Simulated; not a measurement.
**Run report: Ga₂₄N₂₄O, geometry relaxation (part 3 of 3)**

Continued. System: Ga₂₄N₂₄O (defect cell, 49 atoms in the cell). Method: DFT PBE, scalar-relativistic, plane waves, PAW, no spin polarisation; cutoff 420 eV, 2×2×2 k-mesh, Gaussian smearing of 0.01 eV. The structure derives from a Materials Project entry. It belongs to a series of runs on one base structure; here: O interstitial, charge +0, atoms relaxed at the host's cell.

**Trajectory as extended XYZ (Å, eV, eV/Å), 4 of the 10 frames kept, from step=1 to step=10**
```
49
Lattice="-3.2184 5.5744 5.2432 -3.2184 -5.5744 5.2432 6.4367 0.0000 5.2432" Properties=species:S:1:pos:R:3:forces:R:3 step=1 energy=-100589.54837
Ga    0.0000   -1.8581    7.8602   -0.0057  -0.0564   0.0504
Ga   -1.6092    0.9291    7.8602   -0.0460   0.0332   0.0504
Ga   -1.6092    0.9291   13.1034   -0.0704   0.0376   0.2243
Ga    3.2184   -1.8581    7.8602   -0.3218  -0.2080   0.1173
Ga   -3.2184   -1.8581    7.8602   -0.0192   0.3826   0.1173
Ga   -1.6092   -4.6453    7.8602    0.1765   0.0910   0.1558
Ga    1.6092    0.9291    7.8602    0.0517   0.0233   0.0504
Ga    1.6092    0.9291   13.1034    0.0678   0.0421   0.2243
Ga    0.0000    3.7163    7.8602    0.3410  -0.1747   0.1173
Ga    4.8276    0.9291    7.8602   -0.1671   0.1074   0.1558
Ga    0.0000   -1.8581   13.1034    0.0026  -0.0797   0.2243
Ga   -3.2184    3.7163    7.8602   -0.0095  -0.1984   0.1558
Ga   -1.6092   -0.9291   10.4818    0.0455   0.0255  -0.0127
Ga   -3.2184    1.8581   10.4818   -0.1295  -0.0921  -0.1282
Ga    0.0000   -3.7163   10.4818    0.1445  -0.0661  -0.1282
Ga    1.6092   -0.9291   10.4818   -0.0448   0.0266  -0.0127
Ga   -4.8276   -0.9291   10.4818   -0.5119   0.2881  -0.3168
Ga    0.0000    1.8581    5.2386   -0.0059  -0.0261  -0.0213
Ga    0.0000    1.8581   10.4818   -0.0007  -0.0521  -0.0127
Ga    3.2184   -3.7163   10.4818    0.0064  -0.5874  -0.3168
Ga    1.6092   -0.9291    5.2386   -0.0196   0.0181  -0.0213
Ga    3.2184    1.8581   10.4818   -0.0150   0.1582  -0.1282
Ga    1.6092    4.6453   10.4818    0.5055   0.2993  -0.3168
Ga   -1.6092   -0.9291    5.2386    0.0255   0.0079  -0.0213
N     0.0000   -1.8581    9.8355   -0.0305   0.0473  -0.0087
N    -1.6092    0.9291    9.8355    0.0562   0.0027  -0.0087
N     1.6092   -4.6453    9.8355   -0.8402   0.4669  -0.7370
N     3.2184   -1.8581    9.8355    0.0179   0.1037  -0.0243
N    -3.2184   -1.8581    9.8355    0.0808  -0.0674  -0.0243
N     1.6092    0.9291    4.5923   -0.0882  -0.0199  -0.0002
N     1.6092    0.9291    9.8355   -0.0257  -0.0501  -0.0087
N    -4.8276    0.9291    9.8355    0.8245   0.4942  -0.7370
N     0.0000    3.7163    9.8355   -0.0988  -0.0363  -0.0243
N    -1.6092    0.9291    4.5923    0.0613  -0.0665  -0.0002
N     3.2184    3.7163    9.8355    0.0157  -0.9611  -0.7370
N     0.0000   -1.8581    4.5923    0.0269   0.0863  -0.0002
N    -1.6092   -0.9291    7.2139    0.0079   0.0174  -0.0153
N    -3.2184    1.8581    7.2139    0.0586   0.0389  -0.0831
N     0.0000   -3.7163    7.2139   -0.0630   0.0313  -0.0831
N     1.6092   -0.9291    7.2139   -0.0191  -0.0019  -0.0153
N     1.6092   -0.9291   12.4571    0.0094  -0.0088  -0.0780
N    -3.2184   -3.7163    7.2139    0.0088   2.2644   1.2500
N     0.0000    1.8581    7.2139    0.0112  -0.0156  -0.0153
N     0.0000    1.8581   12.4571    0.0029   0.0125  -0.0780
N    -1.6092    4.6453    7.2139    1.9567  -1.1398   1.2500
N     3.2184    1.8581    7.2139    0.0044  -0.0702  -0.0831
N    -1.6092   -0.9291   12.4571   -0.0123  -0.0037  -0.0780
N     4.8276   -0.9291    7.2139   -1.9654  -1.1246   1.2500
O     0.0000    0.0000    1.0923    0.0000   0.0000  -1.1161
49
Lattice="-3.2184 5.5744 5.2432 -3.2184 -5.5744 5.2432 6.4367 0.0000 5.2432" Properties=species:S:1:pos:R:3:forces:R:3 step=4 energy=-100590.59175
Ga   -0.0376   -1.8650    7.8500    0.0086   0.0189  -0.0106
Ga   -1.5964    0.9651    7.8500    0.0121  -0.0169  -0.0106
Ga   -1.6426    0.9129   13.0796    0.0271  -0.0066  -0.0092
Ga    3.1174   -1.9296    7.9022    0.0099  -0.0037  -0.0284
Ga   -3.2297   -1.7350    7.9022   -0.0082  -0.0067  -0.0284
Ga   -1.6279   -4.6528    7.8594   -0.0116  -0.0059   0.0219
Ga    1.6340    0.9000    7.8500   -0.0207  -0.0020  -0.0106
Ga    1.6119    0.9661   13.0796   -0.0192  -0.0202  -0.0092
Ga    0.1124    3.6645    7.9022   -0.0017   0.0104  -0.0284
Ga    4.8434    0.9166    7.8594    0.0109  -0.0071   0.0219
Ga    0.0307   -1.8790   13.0796   -0.0079   0.0268  -0.0092
Ga   -3.2155    3.7362    7.8594    0.0006   0.0130   0.0219
Ga   -1.6089   -0.9134   10.4791   -0.0102  -0.0010   0.0050
Ga   -3.2078    1.8728   10.4578    0.0058   0.0060   0.0154
Ga   -0.0180   -3.7144   10.4578   -0.0081   0.0020   0.0154
Ga    1.5955   -0.9367   10.4791    0.0060  -0.0083   0.0050
Ga   -4.8756   -0.8925   10.5131   -0.0615   0.0301   0.0630
Ga   -0.0051    1.8696    5.2319   -0.0065   0.0059   0.0100
Ga    0.0134    1.8501   10.4791    0.0042   0.0094   0.0050
Ga    3.2108   -3.7762   10.5131    0.0047  -0.0684   0.0630
Ga    1.6217   -0.9304    5.2319    0.0083   0.0027   0.0100
Ga    3.2258    1.8416   10.4578    0.0023  -0.0080   0.0154
Ga    1.6648    4.6687   10.5131    0.0569   0.0382   0.0630
Ga   -1.6166   -0.9392    5.2319   -0.0019  -0.0086   0.0100
N    -0.0173   -1.8539    9.8227   -0.0044  -0.0071   0.0020
N    -1.5968    0.9419    9.8227   -0.0040   0.0073   0.0020
N     1.5514   -4.6246    9.7758   -0.0947   0.0496  -0.0545
N     3.1979   -1.8885    9.8636    0.0059  -0.0120   0.0228
N    -3.2344   -1.8252    9.8636   -0.0133   0.0009   0.0228
N     1.5924    0.9274    4.5955    0.0153   0.0130   0.0040
N     1.6141    0.9119    9.8227    0.0083  -0.0002   0.0020
N    -4.7807    0.9687    9.7758    0.0903   0.0572  -0.0545
N     0.0365    3.7137    9.8636    0.0074   0.0111   0.0228
N    -1.5994    0.9154    4.5955   -0.0190   0.0068   0.0040
N     3.2293    3.6559    9.7758    0.0044  -0.1068  -0.0545
N     0.0070   -1.8428    4.5955    0.0036  -0.0198   0.0040
N    -1.6140   -0.8901    7.2113    0.0100   0.0119   0.0034
N    -3.2072    1.8803    7.1852   -0.0032   0.0169   0.0252
N    -0.0248   -3.7177    7.1852   -0.0130  -0.0112   0.0252
N     1.5778   -0.9527    7.2113   -0.0154   0.0027   0.0034
N     1.6008   -0.8908   12.4428   -0.0040   0.0084  -0.0043
N    -3.2214   -3.5603    7.3241   -0.0001  -0.1241   0.0419
N     0.0362    1.8428    7.2113    0.0053  -0.0147   0.0034
N    -0.0290    1.8318   12.4428   -0.0052  -0.0077  -0.0043
N    -1.4727    4.5699    7.3241   -0.1074   0.0621   0.0419
N     3.2320    1.8373    7.1852    0.0162  -0.0057   0.0252
N    -1.5719   -0.9410   12.4428    0.0093  -0.0007  -0.0043
N     4.6940   -1.0096    7.3241    0.1075   0.0620   0.0419
O     0.0000    0.0000    1.0065    0.0000   0.0000  -0.3210
49
Lattice="-3.2184 5.5744 5.2432 -3.2184 -5.5744 5.2432 6.4367 0.0000 5.2432" Properties=species:S:1:pos:R:3:forces:R:3 step=7 energy=-100590.72702
Ga   -0.0250   -1.8597    7.8607   -0.0034  -0.0043   0.0095
Ga   -1.5981    0.9515    7.8607   -0.0020   0.0051   0.0095
Ga   -1.6382    0.9258   13.0708    0.0181  -0.0160   0.0080
Ga    3.1599   -1.9051    7.8983    0.0053   0.0046   0.0044
Ga   -3.2298   -1.7840    7.8983    0.0013  -0.0069   0.0044
Ga   -1.6243   -4.6455    7.8810   -0.0153  -0.0122  -0.0259
Ga    1.6230    0.9082    7.8607    0.0054  -0.0008   0.0095
Ga    1.6208    0.9558   13.0708   -0.0229  -0.0076   0.0080
Ga    0.0699    3.6891    7.8983   -0.0066   0.0023   0.0044
Ga    4.8353    0.9161    7.8810    0.0182  -0.0072  -0.0259
Ga    0.0173   -1.8816   13.0708    0.0048   0.0236   0.0080
Ga   -3.2110    3.7294    7.8810   -0.0029   0.0194  -0.0259
Ga   -1.6164   -0.9118   10.4829    0.0264   0.0174   0.0266
Ga   -3.1850    1.8843   10.4764    0.0011  -0.0027   0.0132
Ga   -0.0393   -3.7004   10.4764    0.0018   0.0023   0.0132
Ga    1.5978   -0.9439   10.4829   -0.0283   0.0141   0.0266
Ga   -4.8574   -0.9051   10.4979   -0.1426   0.0850   0.1138
Ga   -0.0144    1.8666    5.2489    0.0002  -0.0279   0.0144
Ga    0.0186    1.8557   10.4829    0.0019  -0.0316   0.0266
Ga    3.2126   -3.7541   10.4979   -0.0024  -0.1660   0.1138
Ga    1.6237   -0.9208    5.2489   -0.0243   0.0138   0.0144
Ga    3.2243    1.8162   10.4764   -0.0028   0.0004   0.0132
Ga    1.6449    4.6592   10.4979    0.1449   0.0809   0.1138
Ga   -1.6093   -0.9457    5.2489    0.0241   0.0142   0.0144
N    -0.0218   -1.8470    9.8342    0.0068   0.0023  -0.0131
N    -1.5886    0.9424    9.8342   -0.0014  -0.0070  -0.0131
N     1.5069   -4.5969    9.7596    0.0295  -0.0199  -0.0368
N     3.2066   -1.8778    9.8688   -0.0066  -0.0337  -0.0189
N    -3.2295   -1.8381    9.8688   -0.0259   0.0225  -0.0189
N     1.5859    0.9349    4.6115   -0.0024  -0.0106   0.0054
N     1.6104    0.9046    9.8342   -0.0054   0.0047  -0.0131
N    -4.7345    0.9934    9.7596   -0.0320  -0.0156  -0.0368
N     0.0229    3.7159    9.8688    0.0325   0.0112  -0.0189
N    -1.6026    0.9060    4.6115    0.0104   0.0032   0.0054
N     3.2276    3.6035    9.7596    0.0025   0.0355  -0.0368
N     0.0167   -1.8409    4.6115   -0.0080   0.0074   0.0054
N    -1.6163   -0.9051    7.2260    0.0075  -0.0043  -0.0132
N    -3.2001    1.8787    7.1962    0.0089  -0.0112   0.0080
N    -0.0269   -3.7107    7.1962    0.0052   0.0133   0.0080
N     1.5920   -0.9472    7.2260    0.0000   0.0087  -0.0132
N     1.6039   -0.9082   12.4474   -0.0062  -0.0021  -0.0050
N    -3.2269   -3.6228    7.3286    0.0014   0.0177  -0.0443
N     0.0243    1.8523    7.2260   -0.0075  -0.0044  -0.0132
N    -0.0154    1.8432   12.4474    0.0049  -0.0043  -0.0050
N    -1.5240    4.6060    7.3286    0.0146  -0.0101  -0.0443
N     3.2270    1.8320    7.1962   -0.0141  -0.0021   0.0080
N    -1.5885   -0.9349   12.4474    0.0012   0.0064  -0.0050
N     4.7509   -0.9832    7.3286   -0.0160  -0.0076  -0.0443
O     0.0000    0.0000    0.7205    0.0000   0.0000  -0.1373
49
Lattice="-3.2184 5.5744 5.2432 -3.2184 -5.5744 5.2432 6.4367 0.0000 5.2432" Properties=species:S:1:pos:R:3:forces:R:3 step=10 energy=-100590.73161
Ga   -0.0253   -1.8593    7.8616    0.0015  -0.0047  -0.0034
Ga   -1.5975    0.9516    7.8616   -0.0048   0.0010  -0.0034
Ga   -1.6365    0.9249   13.0712   -0.0029   0.0003  -0.0004
Ga    3.1599   -1.9062    7.9007    0.0012   0.0035  -0.0081
Ga   -3.2308   -1.7835    7.9007    0.0024  -0.0028  -0.0081
Ga   -1.6250   -4.6459    7.8790   -0.0004  -0.0014   0.0040
Ga    1.6229    0.9077    7.8616    0.0033   0.0037  -0.0034
Ga    1.6193    0.9548   13.0712    0.0017   0.0023  -0.0004
Ga    0.0709    3.6897    7.9007   -0.0037  -0.0007  -0.0081
Ga    4.8360    0.9157    7.8790    0.0014   0.0004   0.0040
Ga    0.0173   -1.8798   13.0712    0.0012  -0.0027  -0.0004
Ga   -3.2110    3.7302    7.8790   -0.0010   0.0011   0.0040
Ga   -1.6171   -0.9106   10.4840    0.0079   0.0025   0.0047
Ga   -3.1847    1.8847   10.4766   -0.0052   0.0012   0.0011
Ga   -0.0399   -3.7004   10.4766    0.0015  -0.0051   0.0011
Ga    1.5971   -0.9451   10.4840   -0.0061   0.0055   0.0047
Ga   -4.8630   -0.9012   10.5051   -0.0047   0.0034   0.0032
Ga   -0.0153    1.8675    5.2497    0.0028  -0.0112  -0.0011
Ga    0.0199    1.8557   10.4840   -0.0017  -0.0081   0.0047
Ga    3.2120   -3.7609   10.5051   -0.0006  -0.0057   0.0032
Ga    1.6249   -0.9205    5.2497   -0.0111   0.0032  -0.0011
Ga    3.2245    1.8156   10.4766    0.0036   0.0039   0.0011
Ga    1.6510    4.6621   10.5051    0.0053   0.0023   0.0032
Ga   -1.6096   -0.9470    5.2497    0.0083   0.0081  -0.0011
N    -0.0227   -1.8467    9.8337    0.0015   0.0010   0.0021
N    -1.5879    0.9431    9.8337    0.0001  -0.0017   0.0021
N     1.5061   -4.5975    9.7575   -0.0043   0.0029  -0.0005
N     3.2057   -1.8829    9.8693   -0.0001  -0.0008   0.0011
N    -3.2335   -1.8348    9.8693   -0.0006   0.0005   0.0011
N     1.5847    0.9347    4.6103    0.0035   0.0014   0.0014
N     1.6107    0.9037    9.8337   -0.0016   0.0008   0.0021
N    -4.7346    0.9945    9.7575    0.0046   0.0023  -0.0005
N     0.0278    3.7176    9.8693    0.0007   0.0003   0.0011
N    -1.6018    0.9050    4.6103   -0.0030   0.0024   0.0014
N     3.2285    3.6031    9.7575   -0.0003  -0.0052  -0.0005
N     0.0172   -1.8397    4.6103   -0.0005  -0.0038   0.0014
N    -1.6164   -0.9053    7.2258   -0.0010  -0.0018   0.0009
N    -3.1997    1.8778    7.1966   -0.0015  -0.0005  -0.0028
N    -0.0263   -3.7099    7.1966    0.0012  -0.0010  -0.0028
N     1.5922   -0.9472    7.2258    0.0020   0.0000   0.0009
N     1.6033   -0.9084   12.4469    0.0023  -0.0009  -0.0016
N    -3.2271   -3.6213    7.3254    0.0010  -0.0061  -0.0012
N     0.0242    1.8525    7.2258   -0.0010   0.0018   0.0009
N    -0.0150    1.8427   12.4469   -0.0004   0.0025  -0.0016
N    -1.5226    4.6054    7.3254   -0.0058   0.0022  -0.0012
N     3.2261    1.8322    7.1966    0.0003   0.0015  -0.0028
N    -1.5883   -0.9343   12.4469   -0.0020  -0.0015  -0.0016
N     4.7497   -0.9841    7.3254    0.0048   0.0039  -0.0012
O     0.0000    0.0000    0.7088    0.0000   0.0000   0.0019
```

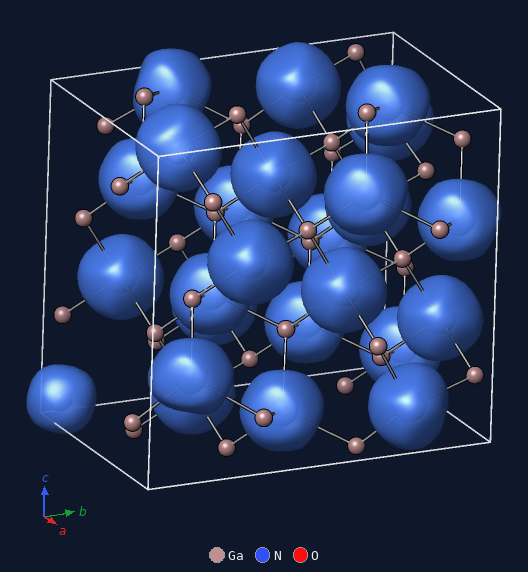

*Isosurface of the electron localisation function at 0.6 (blue), seen slightly off an axis. Only the valence region is drawn (cores and ρ < 0.01 e/Å³ removed). Sticks mark near contacts. The outline is the calculation cell.*

Values along some short contacts: Ga–N (1.93 Å): the ELF is about 0.50 at the midpoint. Ga–O (1.94 Å): the ELF is about 0.30 at the midpoint. The fields are those of the smooth PAW valence density.

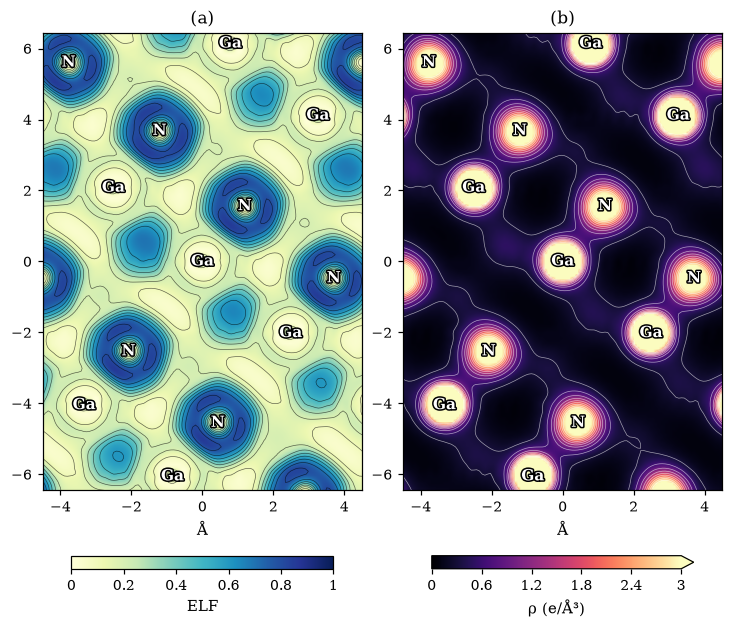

*(a) electron localisation function; (b) valence charge density (pseudo) on the (11̄0) plane of the calculation cell.*

The plane passes through Ga and N nuclei. Ga–N (1.96 Å): ρ at the midpoint is about 0.72 e/Å³; the ELF is about 0.45 at the midpoint. Away from the nuclei the density in this plane falls to 0.05 e/Å³ at its lowest.

The PBE relaxation behind this (49 atoms in its input) took 4.9 min of wall time on 4 threads (processor not recorded). Launch command: `dft run input.yaml --threads 4 --pin off --max-ram 6144MiB --backend cpu --events-out ev --progress --plain --runs-dir out`. The program was a development build.
